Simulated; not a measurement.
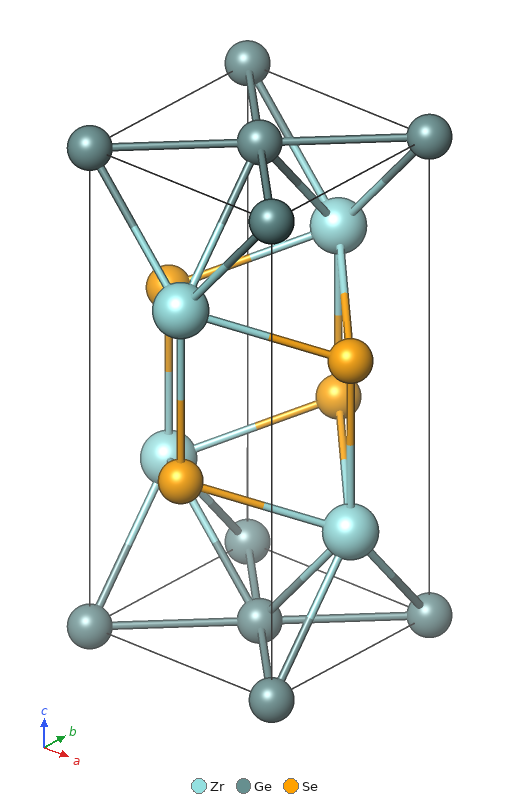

The image is a ball-and-stick drawing of a crystal, viewed from a general direction. The frame is the conventional unit cell; atoms at its boundary are shown with their periodic copies.

Question: Work out the formula from the picture.

Answer: ZrGeSe. The cell holds 2 Zr, 2 Ge, 2 Se, counting shared atoms by their share.

Question: What kind of lattice is this?

Answer: Primitive tetragonal.

Question: Which of the 230 space groups is it?

Answer: P4/nmm (No. 129), with Zr on 2c, Ge on 2a and Se on 2c.

Question: Which textbook structure type do you recognise?

Answer: PbFCl type.

Question: Does the bonding give isolated units, chains, sheets or a framework?

Answer: The bonds build a three-dimensional framework.

The initial geometry was a structure as deposited in the Crystallography Open Database. Earlier steps of the study may have refined or changed the cell and positions. An electronic-structure calculation with the program was run on it.

Timing: a run of the PBEsol single point behind this (6 atoms in its input) took 69 s (wall time) on 2 threads of Arm Neoverse V2, with a peak memory of 0.92 GiB. The host was shared, so the time is rough. The program was a development build.
